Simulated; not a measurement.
System: Al$_{16}$N$_{15}$ (cell charge +2, with a compensating background) (cell with a defect).

Input file:

```
crystal:
  lattice:
    - [-4.4031742015, 4.4031742015, -4.4031742015]
    - [4.4031742015, -4.4031742015, -4.4031742015]
    - [-4.4031742015, -4.4031742015, 4.4031742015]
  atoms:
    - { symbol: Al, position: [0.5001170303, 0.2781185884, 0.2502671234], spin: 0.75 }
    - { symbol: Al, position: [0.2538179897, 0.2520767375, 0.5024075987] }
    - { symbol: Al, position: [-0.0014444241, 0.2462551496, 0.7487122537] }
    - { symbol: Al, position: [0.7783208445, -5.81918e-05, 0.2502996907], spin: 0.75 }
    - { symbol: Al, position: [0.7522391837, 0.2520707781, 0.0039644225] }
    - { symbol: Al, position: [0.5000805026, -7.91407e-05, 0.5284356507], spin: 0.75 }
    - { symbol: Al, position: [0.2479667146, -5.96749e-05, 0.7518228411] }
    - { symbol: Al, position: [0.0016697496, 0.7477956598, 0.2502645458] }
    - { symbol: Al, position: [1.0016754274, 0.9999411903, 0.9981330442] }
    - { symbol: Al, position: [0.7522403949, 0.7536350152, 0.5024035207] }
    - { symbol: Al, position: [0.5001076571, 0.7478018563, 0.7518278512] }
    - { symbol: Al, position: [0.2479766708, 0.5014947527, 0.250267562] }
    - { symbol: Al, position: [0.2219577744, 0.7217862369, -0.0279036399], spin: 0.75 }
    - { symbol: Al, position: [-0.0014410312, 0.4983793098, 0.4965778969] }
    - { symbol: Al, position: [0.7464270026, 0.4983856568, 0.7487114268] }
    - { symbol: Al, position: [0.5001208679, 0.501504471, -0.0018615295] }
    - { symbol: "N", position: [0.2490999527, -6.4009e-05, 0.4995204427] }
    - { symbol: "N", position: [0.0001112698, -5.83598e-05, 0.7502666638] }
    - { symbol: "N", position: [0.7493718455, 0.7489366677, 0.2502726341] }
    - { symbol: "N", position: [0.7493724972, -6.29199e-05, -0.0007267654] }
    - { symbol: "N", position: [0.5001080117, 0.7489359157, 0.499523005] }
    - { symbol: "N", position: [0.2508482058, 0.7506813646, 0.7499978839] }
    - { symbol: "N", position: [0.0001124656, 0.499939337, 0.2502682545] }
    - { symbol: "N", position: [-0.0001431968, 0.7506828183, 0.0010116799] }
    - { symbol: "N", position: [0.7511161723, 0.5002090808, 0.5012669527] }
    - { symbol: "N", position: [0.5001142924, 0.4999409387, 0.7502690584] }
    - { symbol: "N", position: [0.249114178, 0.2491978587, 0.2502698543] }
    - { symbol: "N", position: [0.2508533724, 0.4996813006, 0.0010066069] }
    - { symbol: "N", position: [0.0003832098, 0.2509462249, 0.5012748878] }
    - { symbol: "N", position: [0.7511048704, 0.2509344669, 0.750524025] }
    - { symbol: "N", position: [0.500104804, 0.2491980856, -0.0007386595] }
  host:
    lattice:
      - [0.0, 2.2015871008, 2.2015871008]
      - [2.2015871008, 0.0, 2.2015871008]
      - [2.2015871008, 2.2015871008, 0.0]
    atoms:
      - { symbol: Al, position: [0.0, 0.0, 0.0] }
      - { symbol: "N", position: [0.75, 0.75, 0.75] }
total_charge: 2
basis:
  ecutwfc: 420
  xc_grid: 2
kpoints:
  mp_grid: { grid: [2, 2, 2], shift: [0.5, 0.5, 0.5] }
hamiltonian:
  xc: pbe
scf:
  occupations: { method: gaussian, width: 0.01 }
output:
  forces: true
  stress: false
  eigenvalues: true
  populations: true
  charged_corrections:
    defect_position: [0.5, 0.0, 0.25]
    epsilon: [[8.6591, 0.0, 0.0], [0.0, 8.6591, 0.0], [0.0, 0.0, 8.6591]]
  write_density: true
  write_potential: true
  elf: true
  volumetric_format: npy
magnetization:
  spin_polarized: true
relax:
  adjacent_minimum: "off"
  f_tol: 0.025
  max_steps: 45
```

Command:

```sh
dft run input.yaml --threads 4 --pin off --max-ram 10240MiB --backend cpu --events-out ev --progress --plain --runs-dir out
```

Spin-polarised.

These are results of an electronic-structure code, DFT PBE, scalar-relativistic, plane waves, PAW, not measurements.

Question: Predict the valence pseudo-density and electron localisation function between the atoms.

Answer: Al–N (1.90 Å): ρ at the midpoint is about 0.66 e/Å³; the ELF peaks at about 0.90 in the valence shell of N, 0.8 Å from its nucleus, and is about 0.90 at the midpoint.

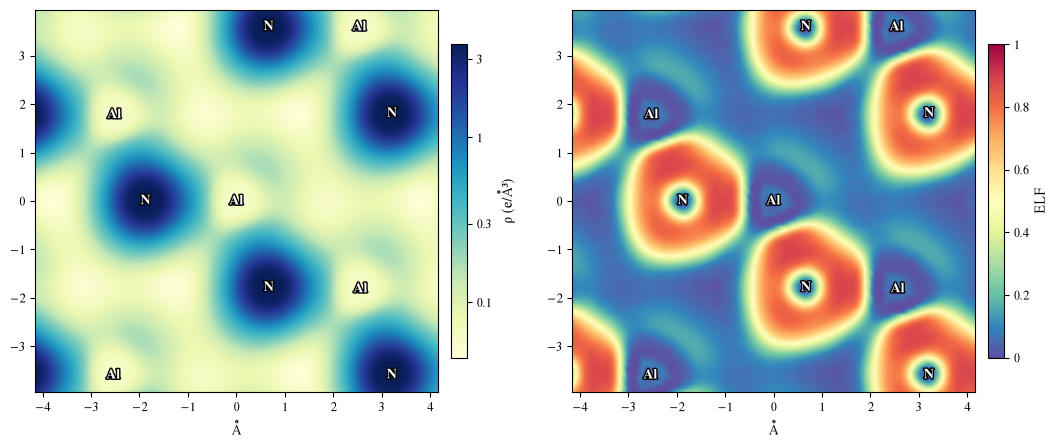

Computed valence pseudo-density and electron localisation function on the (100) plane of the calculation cell, in this order. 

The PBE relaxation behind this (31 atoms in its input) needed 35 s on 4 threads of Arm Neoverse V1, with a peak memory of 0.97 GiB. The machine was shared with other jobs. The program was a development build.
